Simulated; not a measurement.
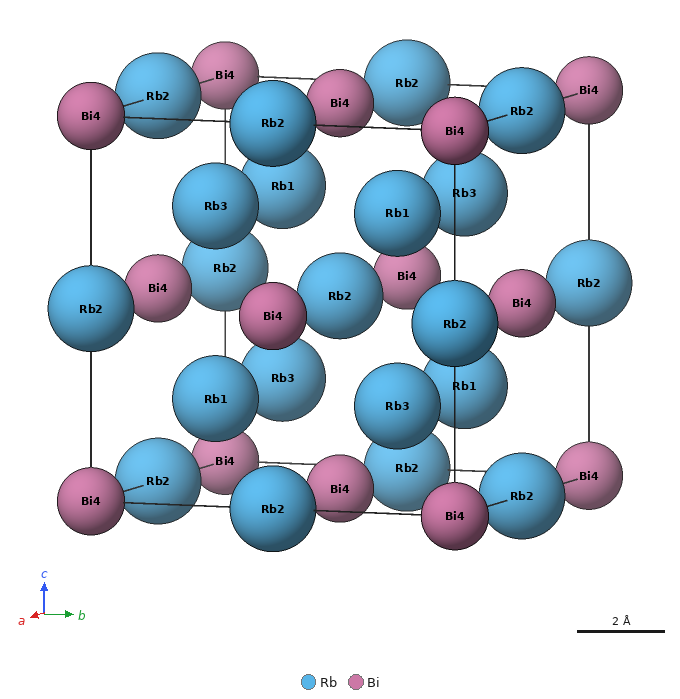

*The starting structure (spheres-only view of the cell 4 times as large as that of the calculation, set on its symmetry axes, seen slightly off an axis; atoms are numbered from 1 in the order of the input).*

**Geometry relaxation, with input and output: Rb₃Bi (part 1 of 2)**

System: Rb₃Bi (4 atoms in the cell).
Method: DFT PBE, scalar-relativistic, plane waves, PAW, no spin polarisation.

The structure derives from a Materials Project entry. It belongs to a series of runs on one base structure; here: structure listed in a database for this formula (Fm-3m, No. 225). Figures and captions count atoms from 1; the log counts them from 0 in places.

Input:
```yaml
crystal:
  lattice:
    - [0.0, 4.5083580201, 4.5083580201]
    - [4.5083580201, 0.0, 4.5083580201]
    - [4.5083580201, 4.5083580201, 0.0]
  atoms:
    - { symbol: Rb, position: [0.75, 0.75, 0.75] }
    - { symbol: Rb, position: [0.5, 0.5, 0.5] }
    - { symbol: Rb, position: [0.25, 0.25, 0.25] }
    - { symbol: Bi, position: [0.0, 0.0, 0.0] }
basis:
  ecutwfc: 420
kpoints:
  mp_grid: { grid: [10, 10, 10] }
hamiltonian:
  xc: pbe
scf:
  occupations: { method: gaussian, width: 0.1 }
output:
  forces: true
  stress: true
  eigenvalues: true
  write_density: true
  write_potential: true
  elf: true
  volumetric_format: npy
relax:
  adjacent_minimum: "off"
  f_tol: 0.01
  max_steps: 80
  cell: { stress_tol: 0.05 }
```

Command:
```bash
dft run input.yaml --threads 1 --pin off --max-ram 2560MiB --backend cpu --events-out ev --progress --plain --runs-dir out
```

Output:
```
Engine: dft, x86_64-unknown-linux-gnu
Pseudopotentials: kind: paw
Pseudopotential: Rb, paw, valence charge 9, recommended cutoff 420 eV (normal), Rb.paw
Pseudopotential: Bi, paw, valence charge 15, recommended cutoff 420 eV (normal), Bi.paw
Functional definition: PBE
  parameter kappa = 0.804
  parameter beta = 0.06672455060314922
  exchange = pbe_x(kappa = kappa, mu = beta*pi^2/3)
  correlation = pbe_c(beta = beta)
Crystal: 4 atoms, lattice volume = 183.267 Å³
Basis set: ecut = 420 eV, 3647 PW (Γ), exchange–correlation on 90×90×90 points (8 copies of the dense FFT grid, shifted against one another)
Bands: 26, of which v1, the nominal top of the filled ones, is band 21 counted from 1 (20 counted from 0)
Symmetry: 48 space group operations
Space group: Fm-3m (ITA 225), of the structure as read, at distance tolerance 5.7e-5 Å
k-points: 47 of 1000
Non-local potential: Rb, projectors of the file, l = 0: 3, l = 1: 2, l = 2: 2
Non-local potential: Bi, projectors of the file, l = 0: 2, l = 1: 2, l = 2: 2, l = 3: 2
PAW form: soft (Blöchl's): semilocal exchange-correlation on the pseudo side does not see the compensation charge
PAW one-centre angular grid: Rb, 110 points (default); XC on 64 Gauss nodes
PAW one-centre angular grid: Bi, 590 points (default); XC on 64 Gauss nodes
Initial density: superposition of atomic densities (neutral atoms: chi_scale 0, normalization atom), corrected by the library's trained network
Initial wavefunctions: pseudopotential atomic-orbital guess
Functional: x = pbe(κ = 0.804, μ = 0.2195149727645171), c = pbe(β = 0.06672455060314922)
SCF iter   1: F=—  HF=-22199.843955 eV  |F-HF|=—  |Δ(HF+E_count)|=         —  Δρ=1.03e-3  dr2=8.95e-3  ethr=1.77e-3  ⟨swp⟩=7.2  Hψ=5799  notcnv=0
preconditioner: auto → Resta (q_TF=auto, 2.134 Å⁻¹)  ε∞=2.4  [insulator: Δε(μ)=0.475 eV  Ē_g=11.914 eV  σ=0.100 eV  W_gap=0.71  n_scr=26 (ndim 8)  ℏωp=14.0 eV  f_vac=0.000  D(μ)=0.07/eV (n_scr^D=0)  ε∞_Penn≈2.4]
SCF iter   2: F=—  HF=-22199.841980 eV  |F-HF|=—  |Δ(HF+E_count)|=   1.97e-3  Δρ=4.15e-4  dr2=3.98e-4  ethr=2.13e-5  ⟨swp⟩=2.1  Hψ=2476  notcnv=0
SCF iter   3: F=—  HF=-22199.841998 eV  |F-HF|=—  |Δ(HF+E_count)|=   1.78e-5  Δρ=1.94e-4  dr2=1.06e-4  ethr=9.49e-7  ⟨swp⟩=2.0  Hψ=2013  notcnv=0
SCF iter   4: F=—  HF=-22199.842063 eV  |F-HF|=—  |Δ(HF+E_count)|=   6.49e-5  Δρ=5.28e-5  dr2=6.64e-6  ethr=2.53e-7  ⟨swp⟩=3.0  Hψ=2024  notcnv=0
SCF iter   5: F=—  HF=-22199.842155 eV  |F-HF|=—  |Δ(HF+E_count)|=   9.25e-5  Δρ=8.26e-6  dr2=2.37e-7  ethr=1.58e-8  ⟨swp⟩=2.0  Hψ=1789  notcnv=0
SCF iter   6: F=-22199.842155 eV  HF=-22199.842155 eV  |F-HF|=4.04e-10  |Δ(HF+E_count)|=   4.34e-8  Δρ=8.68e-7  dr2=1.70e-9  ethr=2.38e-10  ⟨swp⟩=15.2  Hψ=10832  notcnv=0
SCF 1 converged in 6 iterations: F = -22199.842155 eV  dr2 = 1.70e-9
  greatest PAW one-centre occupation: 0.986 electrons in one spin orbital (limit 2), on the Bi atom at site 3 (counted from 0), in its partial waves of l = 2
relax step   1: F+E_penalty+E_count = -22199.84215509 eV  Δ(F+E_penalty+E_count) = +0.000e0 eV  max|allowed force component| = 3.816e-17 eV/Å  Δτ_max = 0.0000 Å  P = +0.447 GPa  Ω = 183.267 Å³  (6 SCF iters, dr2 threshold 1.00e-7 eV, accepted)
Crystal: 4 atoms, lattice volume = 185.732 Å³
Basis set: ecut = 420 eV, 3695 PW (Γ), exchange–correlation on 90×90×90 points (8 copies of the dense FFT grid, shifted against one another)
Initial density: handed on by an earlier stage of this run
Initial wavefunctions: those handed on with the density
iter 1 solved again at ethr=3.09e-7 eV; its pass at ethr=3.10e-3 eV (dr2=1.30e-4 eV) is discarded
SCF iter   1: F=—  HF=-22199.847827 eV  |F-HF|=—  |Δ(HF+E_count)|=         —  Δρ=2.52e-4  dr2=2.11e-4  ethr=3.09e-7  ⟨swp⟩=3.0  Hψ=7296  notcnv=0
preconditioner: auto → Resta (q_TF=auto, 2.130 Å⁻¹)  ε∞=2.4  [insulator: Δε(μ)=0.494 eV  Ē_g=11.906 eV  σ=0.100 eV  W_gap=0.91  n_scr=26 (ndim 8)  ℏωp=13.9 eV  f_vac=0.000  D(μ)=0.08/eV (n_scr^D=0)  ε∞_Penn≈2.4]
SCF iter   2: F=—  HF=-22199.847780 eV  |F-HF|=—  |Δ(HF+E_count)|=   4.75e-5  Δρ=1.15e-4  dr2=2.77e-5  ethr=3.09e-7  ⟨swp⟩=2.0  Hψ=2069  notcnv=0
SCF iter   3: F=—  HF=-22199.847782 eV  |F-HF|=—  |Δ(HF+E_count)|=   2.69e-6  Δρ=4.97e-5  dr2=6.19e-6  ethr=6.58e-8  ⟨swp⟩=1.1  Hψ=1226  notcnv=0
SCF iter   4: F=-22199.847784 eV  HF=-22199.847784 eV  |F-HF|=3.33e-8  |Δ(HF+E_count)|=   1.96e-6  Δρ=5.50e-6  dr2=8.92e-8  ethr=9.52e-10  ⟨swp⟩=10.2  Hψ=11045  notcnv=0
SCF 2 converged in 4 iterations: F = -22199.847784 eV  dr2 = 8.92e-8
relax step   2: F+E_penalty+E_count = -22199.84778429 eV  Δ(F+E_penalty+E_count) = -5.629e-3 eV  max|allowed force component| = 1.642e-16 eV/Å  Δτ_max = 0.0000 Å  P = +0.297 GPa  Ω = 185.732 Å³  energy of the carried Pulay correction = -8.119e-5 eV  (4 SCF iters, dr2 threshold 4.00e-7 eV, accepted)
Crystal: 4 atoms, lattice volume = 190.798 Å³
Basis set: ecut = 420 eV, 3719 PW (Γ), exchange–correlation on 90×90×90 points (8 copies of the dense FFT grid, shifted against one another)
iter 1 solved again at ethr=1.34e-6 eV; its pass at ethr=3.10e-3 eV (dr2=5.64e-4 eV) is discarded
SCF iter   1: F=—  HF=-22199.852563 eV  |F-HF|=—  |Δ(HF+E_count)|=         —  Δρ=5.00e-4  dr2=9.00e-4  ethr=1.34e-6  ⟨swp⟩=3.3  Hψ=7707  notcnv=0
eigensolver tolerance schedule calibrated: the retry pair's looser diagonalisation under-reported the residual by θ = 0.37 (0.11/decade); ethr = c·dr2/N_el runs at the constant in force after the calibration composes with the one it found (an armed cap, an earlier calibration), c = 8.1e-2
preconditioner: auto → Resta (q_TF=auto, 2.120 Å⁻¹)  ε∞=2.3  [insulator: Δε(μ)=0.502 eV  Ē_g=11.879 eV  σ=0.100 eV  W_gap=0.98  n_scr=26 (ndim 8)  ℏωp=13.7 eV  f_vac=0.000  D(μ)=0.08/eV (n_scr^D=0)  ε∞_Penn≈2.3]
SCF iter   2: F=—  HF=-22199.852364 eV  |F-HF|=—  |Δ(HF+E_count)|=   1.99e-4  Δρ=2.25e-4  dr2=1.12e-4  ethr=1.34e-6  ⟨swp⟩=2.0  Hψ=2069  notcnv=0
SCF iter   3: F=—  HF=-22199.852487 eV  |F-HF|=—  |Δ(HF+E_count)|=   1.23e-4  Δρ=1.01e-4  dr2=2.71e-5  ethr=2.17e-7  ⟨swp⟩=1.9  Hψ=1265  notcnv=0
SCF iter   4: F=—  HF=-22199.852496 eV  |F-HF|=—  |Δ(HF+E_count)|=   9.01e-6  Δρ=1.11e-5  dr2=3.48e-7  ethr=5.22e-8  ⟨swp⟩=3.0  Hψ=2069  notcnv=0
SCF iter   5: F=-22199.852497 eV  HF=-22199.852497 eV  |F-HF|=9.20e-9  |Δ(HF+E_count)|=   2.98e-7  Δρ=2.10e-6  dr2=8.61e-9  ethr=4.25e-10  ⟨swp⟩=12.3  Hψ=10009  notcnv=0
SCF 3 converged in 5 iterations: F = -22199.852497 eV  dr2 = 8.61e-9
relax step   3: F+E_penalty+E_count = -22199.85249659 eV  Δ(F+E_penalty+E_count) = -4.712e-3 eV  max|allowed force component| = 1.318e-16 eV/Å  Δτ_max = 0.0000 Å  P = +0.018 GPa  Ω = 190.798 Å³  energy of the carried Pulay correction = -2.447e-4 eV  (5 SCF iters, dr2 threshold 2.20e-7 eV, accepted)
Initial wavefunctions: pseudopotential atomic-orbital guess (no wavefunctions were taken with the density)
iter 1 solved again at ethr=4.80e-7 eV; its pass at ethr=3.10e-3 eV (dr2=2.02e-4 eV) is discarded
SCF iter   1: F=—  HF=-22199.852098 eV  |F-HF|=—  |Δ(HF+E_count)|=         —  Δρ=9.74e-5  dr2=5.90e-7  ethr=4.80e-7  ⟨swp⟩=3.3  Hψ=9362  notcnv=0
preconditioner: auto → Resta (q_TF=auto, 2.120 Å⁻¹)  ε∞=2.3  [insulator: Δε(μ)=0.506 eV  Ē_g=11.873 eV  σ=0.100 eV  W_gap=0.98  n_scr=26 (ndim 8)  ℏωp=13.7 eV  f_vac=0.000  D(μ)=0.08/eV (n_scr^D=0)  ε∞_Penn≈2.3]
SCF iter   2: F=—  HF=-22199.852586 eV  |F-HF|=—  |Δ(HF+E_count)|=   4.88e-4  Δρ=4.90e-5  dr2=1.36e-7  ethr=1.40e-9  ⟨swp⟩=2.5  Hψ=2265  notcnv=0
SCF iter   3: F=—  HF=-22199.852720 eV  |F-HF|=—  |Δ(HF+E_count)|=   1.34e-4  Δρ=7.88e-6  dr2=9.16e-9  ethr=3.24e-10  ⟨swp⟩=2.0  Hψ=2069  notcnv=0
SCF iter   4: F=—  HF=-22199.852723 eV  |F-HF|=—  |Δ(HF+E_count)|=   3.40e-6  Δρ=1.01e-6  dr2=4.01e-10  ethr=2.18e-11  ⟨swp⟩=2.0  Hψ=2069  notcnv=0
SCF iter   5: F=—  HF=-22199.852723 eV  |F-HF|=—  |Δ(HF+E_count)|=   4.90e-8  Δρ=1.52e-7  dr2=5.41e-11  ethr=1.00e-12  ⟨swp⟩=9.3  Hψ=7722  notcnv=0
SCF iter   6: F=-22199.852723 eV  HF=-22199.852723 eV  |F-HF|=7.28e-12  |Δ(HF+E_count)|=  6.15e-10  Δρ=2.68e-8  dr2=2.04e-12  ethr=1.00e-12  ⟨swp⟩=7.0  Hψ=5595  notcnv=0
SCF 4 converged in 6 iterations: F = -22199.852723 eV  dr2 = 2.04e-12
relax step   4: F+E_penalty+E_count = -22199.85272328 eV  Δ(F+E_penalty+E_count) = -2.267e-4 eV  max|allowed force component| = 7.864e-17 eV/Å  Δτ_max = 0.0000 Å  P = +0.017 GPa  Ω = 190.798 Å³  stress off target by 1.72e-2 GPa  SCF on the basis re-selected at this cell (its energy is not comparable with the rows above)  (6 SCF iters)
```

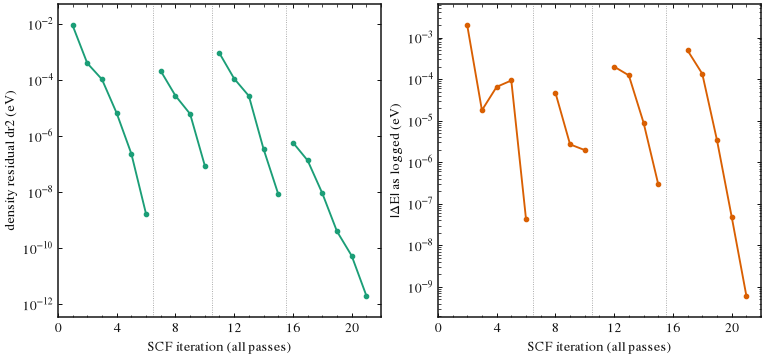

*Convergence of the self-consistent field: density residual dr2 and size of the energy change against the SCF iteration. The dotted lines part the SCF passes of the relaxation: geometry steps, rejected trials and re-solves on a re-selected basis.*

The passes take 6, 4, 5 and 6 iterations.

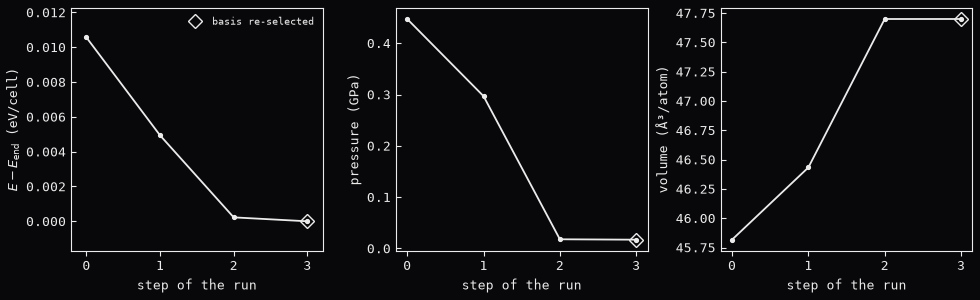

*Progress of the relaxation, step by step (the first geometry is step 0 here and step 1 in the log).*

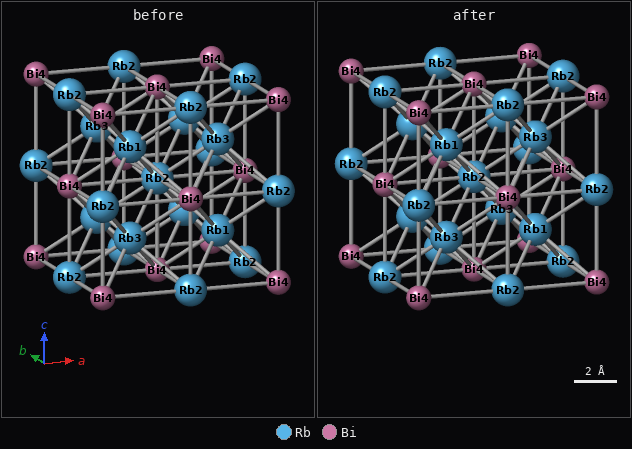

*Before (left) and after (right) the relaxation, at one scale (ball-and-stick view of the cell 4 times as large as that of the calculation, set on its symmetry axes, seen slightly off an axis).*

The atoms keep their places relative to the cell (all moves are under 0.005 Å). The volume changes by +4.1 %, with a = b = c 9.017 → 9.139 Å (+1.4 %). Among the contacts that change: Rb2–Bi4 4.508 → 4.569 Å, Rb1–Rb2 3.904 → 3.957 Å, Rb1–Bi4 3.904 → 3.957 Å. The space group stays Fm-3m (No. 225). Over 2 geometry steps the energy falls by 10.3 meV per cell of the calculation. All forces vanish by symmetry, so only the cell relaxes. The pressure goes from 0.45 to 0.02 GPa. A last SCF at the same geometry on a re-selected plane-wave basis shifts the energy by −0.2 meV per cell of the calculation. (Atoms are counted from 1 in the order of the input.)

```
basis re-selected at this cell: Δ(F+E_penalty+E_count) = -2.267e-4 eV, ΔP = -0.001 GPa vs the last step (what re-selecting the basis moved, of the pressure what is left beyond the Pulay correction that the steps carried, after the strain that the cell walked since its last selection, with what the two solves' SCF thresholds leave and, on support functions, any second-order correction that the steps lacked; it is no measure of the basis error at this ecutwfc). This SCF's stress stands 1.72e-2 GPa from its target on what of the cell is left free (relax.cell.stress_tol is 5.00e-2 GPa) and its largest allowed force component is 7.86e-17 eV/Å (relax.f_tol is 1.00e-2 eV/Å): within both
SCF converged after 6 iterations
Free energy (F): -22199.852723 eV
Harris-Foulkes:  -22199.852723 eV  (|F-HF|=7.28e-12)
Internal energy: -22199.852313 eV  (E = F + TS)
E sigma→0 (E₀):  -22199.852518 eV
Entropy (-TS):   -0.000411 eV (-0.103 meV/atom)
Fermi energy:    4.912946 eV
```

Cost: the PBE cell relaxation behind this (4 atoms in its input) took 44 s (wall time) on one thread of AMD EPYC 7B13 (Zen 3), with a peak memory of 0.59 GiB. The host was shared, and the program was a development build.
